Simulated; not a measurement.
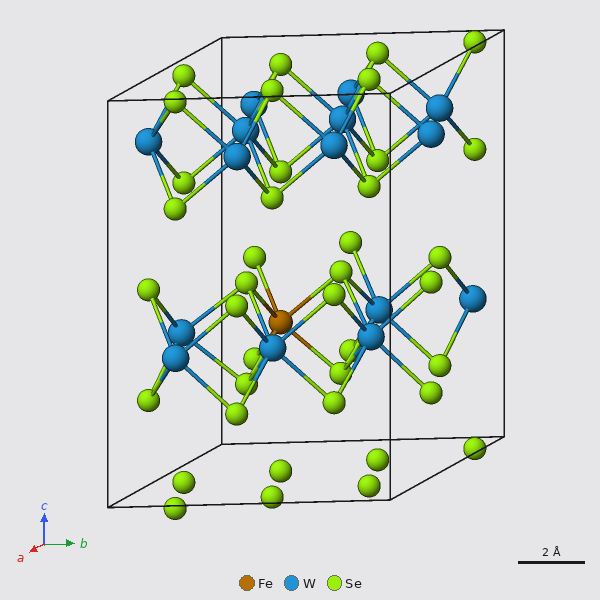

Structure drawing (ball-and-stick), viewed slightly off an axis. Atoms at the boundary of the supercell (the box) are drawn once for each face, edge or corner they touch. The host is WSe$_{2}$, in a cell of 42 sites, and the cell carries a charge of -1.

Q: Spot the defect.

A: Iron on a tungsten site (a substitutional impurity). It is bonded to six Se in a trigonal prismatic arrangement at about 2.4 Å. Not all metal-metal contacts are counted.

Computational set-up: unnamed code, DFT PBE+D3(BJ), scalar-relativistic, plane waves, PAW, plane-wave cutoff 420 eV, k-point mesh 2×2×2, Gaussian smearing of 0.01 eV, collinear spins.

Q: Does a spin moment come with the defect?

A: Yes, 3.0 μB in the cell.

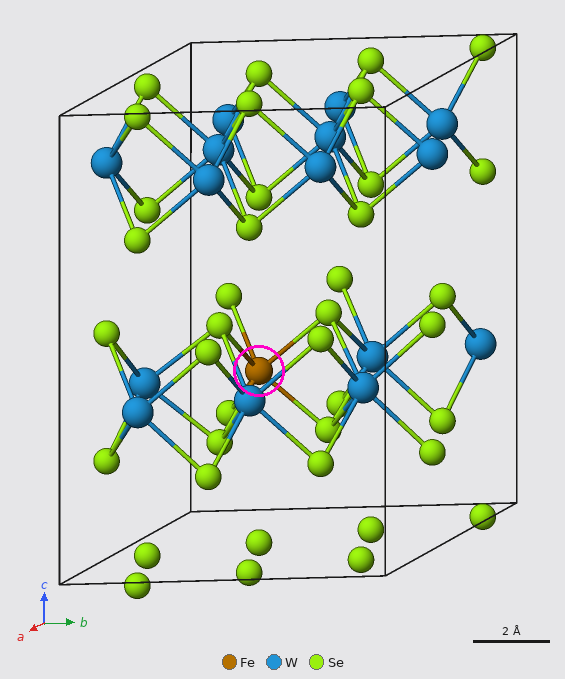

The same cell with a ring at the defect's site.

The atoms were relaxed in the host's cell with DFT PBE+D3(BJ), scalar-relativistic, plane waves, PAW.

Time and hardware: the PBE+D3(BJ) relaxation behind this (42 atoms in its input) took 99 s of wall time on 4 threads of Intel Xeon 6975P-C (Granite Rapids), with a peak memory of 5.9 GiB. The machine was shared, and the program was a development build.
